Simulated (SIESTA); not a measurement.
## A series of single points on GaN

System: GaN (P6₃mc, 4 atoms in the cell).
Method: Kohn-Sham DFT of a periodic cell, LDA, PseudoDojo 0.4 standard, converted to PSML, no spin polarisation (SIESTA 5.4.2).

The 7 runs differ only in the geometry, by an even scaling of the cell at fixed fractional positions. The structure derives from an entry of the Crystallography Open Database.

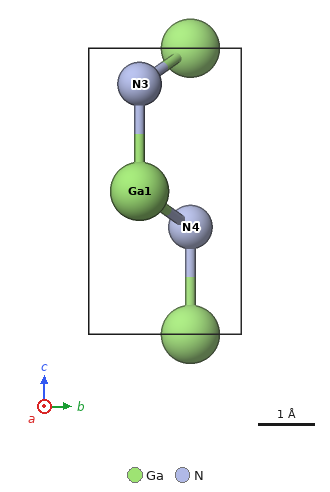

Figure 1. The structure of run 4 (ball-and-stick view of the cell of the calculation, along the a axis; atoms are numbered from 1 in the order of the input). An atom can appear more than once, as a periodic image.

### Input of run 4
```
SystemName                      GaN
SystemLabel                     GaN
NumberOfSpecies                 2
NumberOfAtoms                   4
%block ChemicalSpeciesLabel
  1  31 Ga
  2   7 N
%endblock ChemicalSpeciesLabel

LatticeConstant                 1.0 Ang
%block LatticeVectors
     3.1800000000     0.0000000000     0.0000000000
    -1.5900000000     2.7539607840     0.0000000000
     0.0000000000     0.0000000000     5.1660000000
%endblock LatticeVectors
AtomicCoordinatesFormat         Fractional
%block AtomicCoordinatesAndAtomicSpecies
     0.6666666667     0.3333333333     0.5000000000  1  Ga
     0.3333333333     0.6666666667     0.0000000000  1  Ga
     0.6666666667     0.3333333333     0.8750000000  2  N
     0.3333333333     0.6666666667     0.3750000000  2  N
%endblock AtomicCoordinatesAndAtomicSpecies

%block kgrid.MonkhorstPack
   10   0   0  0.0
    0  10   0  0.0
    0   0   5  0.0
%endblock kgrid.MonkhorstPack
XC.Functional                   LDA
XC.Authors                      PW92
PAO.BasisSize                   DZP
PAO.EnergyShift                 0.003 Ry
Mesh.Cutoff                     800 Ry
OccupationFunction              FD
ElectronicTemperature           0.05 eV
MaxSCFIterations                120
SCF.MustConverge                false
SCF.Mixer.Method                Pulay
SCF.Mixer.Weight                0.25
SCF.Mixer.History               8
SCF.DM.Tolerance                5.0e-05
SCF.H.Tolerance                 1.0e-03 eV
WriteForces                     true
Charge.Mulliken                 end
%block PAO.Basis
  Ga 4
  n=4 0 2
    6.549 0.000
  n=4 1 2
    9.260 0.000
  n=3 2 2
    3.582 0.000
  n=4 2 1
    9.260
%endblock PAO.Basis
```

Command:
```bash
siesta < GaN.fdf > GaN.out 2>&1
```

Run 6 differs from it as follows:
```diff
-     3.1800000000     0.0000000000     0.0000000000
-    -1.5900000000     2.7539607840     0.0000000000
-     0.0000000000     0.0000000000     5.1660000000
+     3.2218469041     0.0000000000     0.0000000000
+    -1.6109234521     2.7902012661     0.0000000000
+     0.0000000000     0.0000000000     5.2339814801
```

### Results, with one run withheld

| run | volume per atom (Å³) | free energy per atom, from the lowest run given (meV) | pressure (GPa) | gap on the mesh (eV) |
| --- | --- | --- | --- | --- |
| 1 | 10.632 | 19.14 | 11.84 | 2.55 |
| 2 | 10.858 | 6.18 | 6.69 | 2.40 |
| 3 | 11.084 | 0.05 | 2.10 | 2.25 |
| 4 | 11.310 | 0.00 | −1.93 | 2.10 |
| 5 | 11.537 | 5.39 | −5.59 | 1.95 |
| 6 | 11.763 | ? | ? | ? |
| 7 | 11.989 | 30.20 | −11.76 | 1.67 |

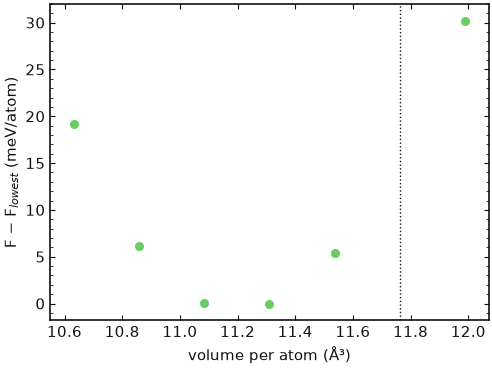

Figure 2. Free energy per atom of the runs given; the dotted line marks run 6.

Estimate the energy of run 6 from the others.

A cubic polynomial in V^(−2/3) (the Birch–Murnaghan form), fitted to the 6 runs given, misses them by at most 0.01 meV per atom. With x = V^(−2/3) − 0.19952 Å⁻², it reads F = −0.66924 − 212.2 x + 3.9636e+05 x² + 6.1836e+05 x³ (meV per atom). At run 6 it gives 15.64 meV per atom, and the run itself gives 15.60. The slope of the fit gives a pressure −dF/dV of −8.85 GPa there, and the run prints −8.83 GPa. The fit has its minimum at 11.198 Å³ per atom, where V d²F/dV² gives 201 GPa. Cell shape and fractional positions are held, so this is the stiffness under even scaling; the relaxed bulk modulus wasn't computed. The gap on the mesh goes, without turning, from 2.55 eV in run 1 to 1.67 eV in run 7; run 6 has 1.81 eV. These are gaps of this functional on this mesh, which can miss the band edges; they aren't the measured gap.

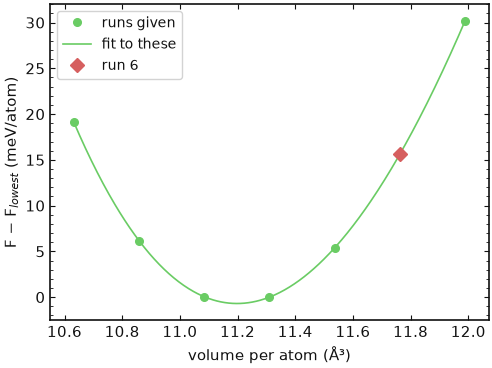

Figure 3. The fit and the withheld run.

### Some lines of the output (run 6)
```
[...]
outcell: Cell volume (Ang**3)        :     47.0514
stepf: Fermi-Dirac step function
siesta: Etot    =     -4715.185225
siesta: FreeEng =     -4715.185225
        iscf     Eharris(eV)        E_KS(eV)     FreeEng(eV)     dDmax    Ef(eV) dHmax(eV)
siesta: E_KS(eV) =            -4721.4753
siesta: E_KS - E_eggbox =     -4721.4753
siesta: Etot    =     -4721.475264
siesta: FreeEng =     -4721.475264
siesta:         Fermi =      -6.083561
siesta: Cell volume =         47.051407 Ang**3
    Orbital volume contribution        =           4.291848 eV
```

Notes: Points of doubt noted for this run: mulliken charges mean little with such far-reaching orbitals. With a small basis of atomic orbitals these values can differ much from converged plane-wave results.

Time and hardware: 6 of the runs behind this (LDA single point; inputs of 4 atoms) took 3.6 to 5.6 min of wall time each (median 4.6 min), on one thread of AMD EPYC 7R43 (Zen 3). The hosts were shared, so the times are rough.
